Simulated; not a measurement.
Consider TiSi$_{2}$.

Input

```
crystal:
  lattice:
    - [-1.4629866552, 1.7006388484, 4.1838131348]
    - [1.4629866552, -1.7006388484, 4.1838131348]
    - [1.4629866552, 1.7006388484, -4.1838131348]
  atoms:
    - { symbol: Ti, position: [0.0, 0.0, 0.0] }
    - { symbol: Si, position: [0.670078, 0.670078, 0.0] }
    - { symbol: Si, position: [0.329922, 0.329922, 0.0] }
hamiltonian:
  xc: pbesol
  pseudopotentials: { kind: paw }
kpoints:
  mp_grid: { grid: [12, 12, 12] }
scf:
  occupations: { method: fermi_dirac, width: 0.05 }
output:
  forces: true
  stress: true
  eigenvalues: true
  write_density: true
  write_potential: true
  elf: true
  volumetric_format: npy
```

Command:

```sh
dft run input.yaml --threads 2 --pin off --max-ram 5632MiB --backend cpu --events-out ev --progress --plain --runs-dir out
```

Below, planes, directions and counts refer to the conventional cell (a = 2.93 Å, b = 3.40 Å, c = 8.37 Å, α = 90.00°, β = 90.00°, γ = 90.00°).

Space group Immm; a cell that goes back to a database of computed crystals (as listed there, or changed since), not necessarily the ambient phase.

Method: Kohn-Sham DFT of a periodic cell, PBEsol, built-in PAW.

What will maps of the valence pseudo-density and electron localisation function show?

Ti–Si (2.66 Å): ρ is about 0.28 e/Å³ halfway; the ELF peaks at about 0.75 in the valence shell of Si, 0.9 Å from its nucleus, and is about 0.35 at the midpoint.
Ti–Si (2.76 Å): the density is about 0.27 e/Å³ at the midpoint; the ELF peaks at about 0.75 in the valence shell of Si, 0.9 Å from its nucleus, and is about 0.45 at the midpoint.

Metal or insulator at this level of theory?

It is metallic or semimetallic at this level of theory: no gap opens.

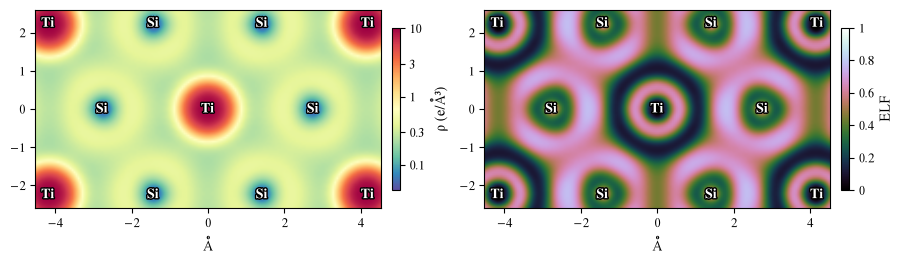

Computed valence pseudo-density and electron localisation function on the (110) plane of the conventional cell, in this order. 

Core electrons are frozen (PAW), and the valence fields are smoothed inside the atomic spheres.
